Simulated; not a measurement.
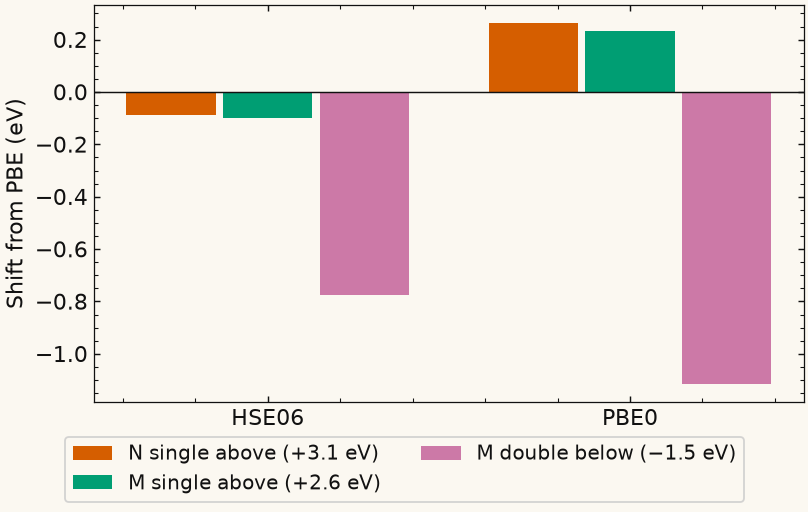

Levels near the Fermi level of Sn, space group I4/mmm, 1 atom in the primitive cell (a = 4.058 Å, c = 3.322 Å (tetragonal axes)), a metal, by three methods on one cell, as shifts from PBE. Each level is counted from the Fermi level of its run and named by k point, degeneracy (spin aside) and side; the legend gives its PBE energy. In reduced coordinates of the cell that was run, N is (0, 0.5, 0) and M is (−0.5, 0.5, 0.5).

> Which method departs most from PBE, and how?

PBE0: it moves N single above by +0.26 eV, M single above by +0.23 eV and M double below by −1.12 eV. Exact exchange pushes filled levels down from the Fermi level and so widens the occupied bands.

```csv
method,N single above (eV),M single above (eV),M double below (eV)
PBE,3.11,2.56,−1.53
HSE06,3.02,2.46,−2.30
PBE0,3.38,2.80,−2.64
```

Settings. PBE: built-in PAW, 10×10×10 k mesh, 420 eV cutoff, Fermi-Dirac smearing of 0.05 eV. HSE06: built-in PAW, 6×6×6 k mesh, 420 eV cutoff, Fermi-Dirac smearing of 0.05 eV. PBE0: built-in PAW, 6×6×6 k mesh, 420 eV cutoff, Fermi-Dirac smearing of 0.05 eV. No run carries moments or holds spin-orbit coupling.

Spin-orbit coupling is left out, which matters for Sn. This isn't the form of Sn at room conditions, which is tetragonal (white tin). HSE06 and PBE0: the k mesh is coarse, so the values aren't converged, least of all with exact exchange. HSE06 and PBE0: the PAW data sets were made with another functional. PBE0: unscreened exact exchange wrongly thins out the states at the Fermi level of a metal. The meshes or smearings differ, which moves the Fermi levels by some hundredths of an eV or more.

Wall time of the runs: PBE single point, 2.8 s on 2 threads of AMD EPYC (Zen 3); HSE06 single point, 11 s on one NVIDIA H100 GPU, with 2 threads of AMD EPYC 7R13 (Zen 3); PBE0 single point, 13 s on 2 threads of Arm Neoverse V2. Launch command of the longest: `dft run input.yaml --threads 2 --pin off --max-ram 5632MiB --backend cpu --events-out ev --progress --plain --runs-dir out`. This isn't a like-for-like benchmark. The hosts were shared with other jobs. The program was a development build.
